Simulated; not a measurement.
The input:

```
crystal:
  lattice:
    - [5.084326, 0.0, 0.0]
    - [0.0, 5.084326, 0.0]
    - [0.0, 0.0, 5.084326]
  atoms:
    - { symbol: La, position: [0.0, 0.5, 0.5] }
    - { symbol: La, position: [0.5, 0.0, 0.5] }
    - { symbol: La, position: [0.5, 0.5, 0.0] }
    - { symbol: Tl, position: [0.0, 0.0, 0.0] }
  symmetry: { tolerance: 0.0003 }
kpoints:
  mp_grid: { grid: [7, 7, 7], shift: [0, 0, 0] }
  band_path:
    path:
      - [0.0, 0.0, 0.0]
      - [0.0, 0.5, 0.0]
      - [0.5, 0.5, 0.0]
      - [0.0, 0.0, 0.0]
      - [0.5, 0.5, 0.5]
      - [0.0, 0.5, 0.0]
      - [0.5, 0.5, 0.5]
      - [0.5, 0.5, 0.0]
    npoints: 8
magnetization:
  spin_polarized: false
scf:
  occupations: { method: fermi_dirac }
  lower_state_search: "off"
  max_iter: 200
hamiltonian:
  pseudopotentials: { kind: paw }
  xc: r2scan
basis:
  ecutwfc: 500
  fft_grid_basis: typed
output:
  forces: true
  stress: true
  eigenvalues: true
  bader: true
  populations: true
  elf: true
  write_potential: true
  volumetric_format: npy
  dos:
    e_range: [-12, 8]
    de: 0.05
    projected: { site_lists: { La: [La], Tl: [Tl] } }
checkpoint:
  read: saved_state
```

Predict the main features of the band structure and density of states. The path is Γ–X–M–Γ–R–X–R–M.

A metal: 3 bands cross the Fermi level along this path. The last band that the electron count would fill rises to 0.26 eV above the Fermi level between M and Γ, leaving holes there, and the next band dips to 0.71 eV below it between Γ and R, holding electrons: an overlap of 0.98 eV. Bands cross the Fermi level on every line of the path. The density of states at the Fermi level is about 5.1 per eV and cell (mean within 0.25 eV), or 1.3 per atom.

Spin-orbit coupling is left out, which matters for Tl. The run has no spin polarisation, and a density of states this high at the Fermi level may favour a magnetic state.

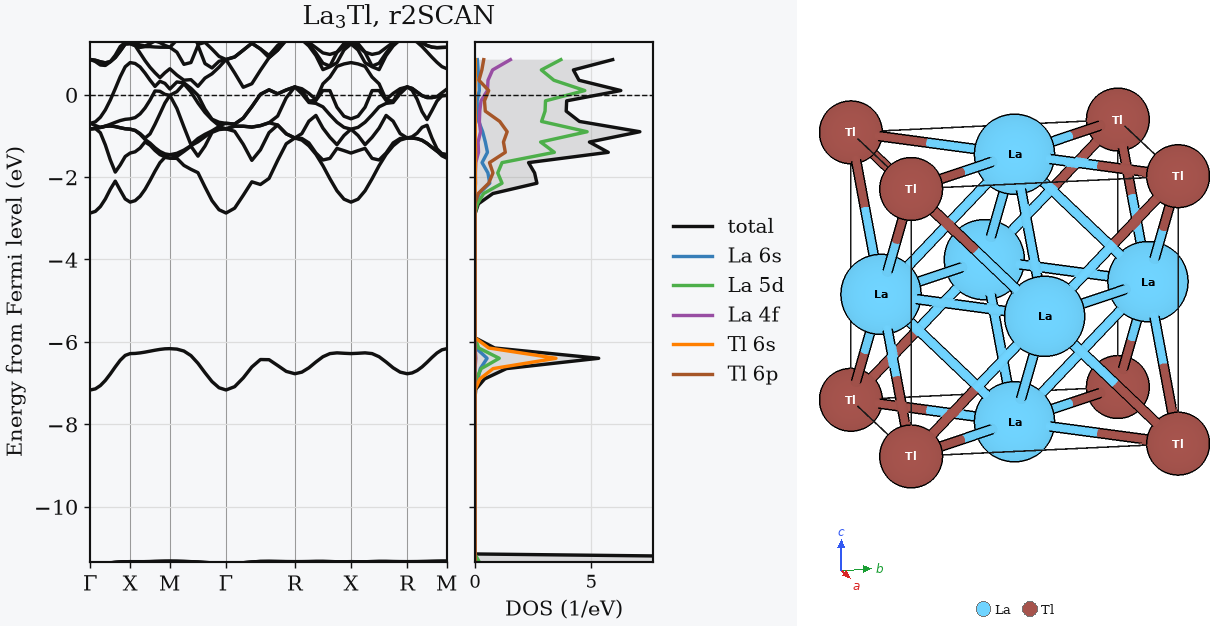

Band structure and density of states, beside the structure. Energies are counted from the Fermi level. The path runs straight from each named point to the next. The partial curves are projected on Löwdin-orthogonalised atomic shells.

Timing: the run behind this (4 atoms in its input) needed 30 s (wall time) on one thread (processor not recorded). The program was a development build.
